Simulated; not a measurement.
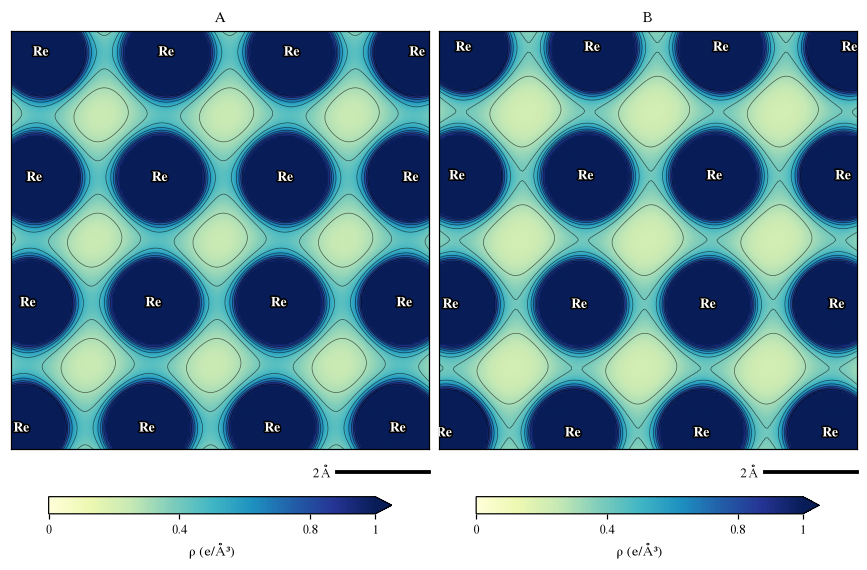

Re. The valence charge density (pseudo) of two cells that differ in size, on the (101) plane of each (indices in the axes of the calculation cell), at one length scale and on one colour scale; one has 13.9 and the other 15.0 Å³ an atom.

Space group I4/mmm; computed without spin polarisation.

These are results of an electronic-structure code, DFT r2SCAN, scalar-relativistic, plane waves, PAW, not measurements.

In a PAW calculation such maps are meaningful between the atoms, not at the nuclei.

The larger cell:

```
CELL_PARAMETERS angstrom
0.00000 1.92562 2.02438
1.92562 0.00000 2.02438
1.92562 1.92562 0.00000
ATOMIC_POSITIONS crystal
Re 0.00000 0.00000 0.00000
```

The smaller cell: a = 2.724 Å, b = 2.724 Å, c = 2.653 Å, α = 60.86°, β = 60.86°, γ = 58.29°.

Which is the denser cell? Describe the effect of the change.

Panel A is the smaller cell, by 7 % in volume. From the larger cell to the smaller, one Re–Re contact goes from 2.79 to 2.72 Å, and the density at its midpoint from 0.4 to 0.45 e/Å³; the pressure goes from −6 to 26 GPa.

Of two timed runs behind this (r2SCAN single point), the shorter took 19 s of wall time and the longer 20 s, on one thread of Arm Neoverse V1. Launch command: `dft run input.yaml --threads 1 --pin off --max-ram 2560MiB --backend cpu --events-out ev --progress --plain --runs-dir out`. The hosts were shared, so the times are rough. The program was a development build.
